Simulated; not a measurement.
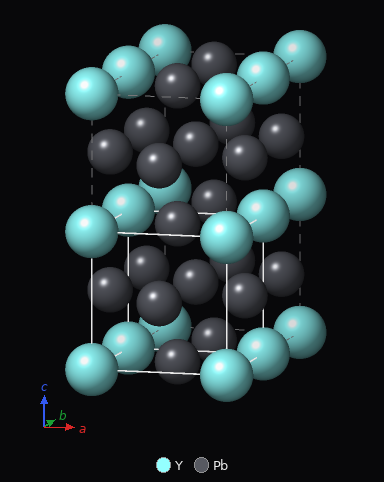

Drawn in the spheres-only manner and seen slightly off an axis. The picture spans 1×2×2 cells, one conventional unit cell being drawn with solid lines. Cell: a = 4.823 Å, b = 4.823 Å, c = 4.823 Å, α = 90.00°, β = 90.00°, γ = 90.00°.

- The structure is one of YPb$_{3}$.
- The symmetry is that of Pm-3m (No. 221), on a primitive cubic lattice.
- Its structure type: Cu₃Au (L1₂) type.
- Counting shared atoms by their share gives 1 Y, 3 Pb, or 4 atoms.
- About every Y there are twelve Pb in a cuboctahedral arrangement at about 3.4 Å. About every Pb there are eight Pb and four Y in a cuboctahedral arrangement (about 3.4 Å to Pb, 3.4 Å to Y).

It goes back to a structure as deposited in the Crystallography Open Database. Earlier steps of the study may have refined or changed the cell and positions. It was run through an electronic-structure code as a DFT input.

The run behind this (4 atoms in its input) took 21 s on one thread (processor not recorded). The program was a development build.
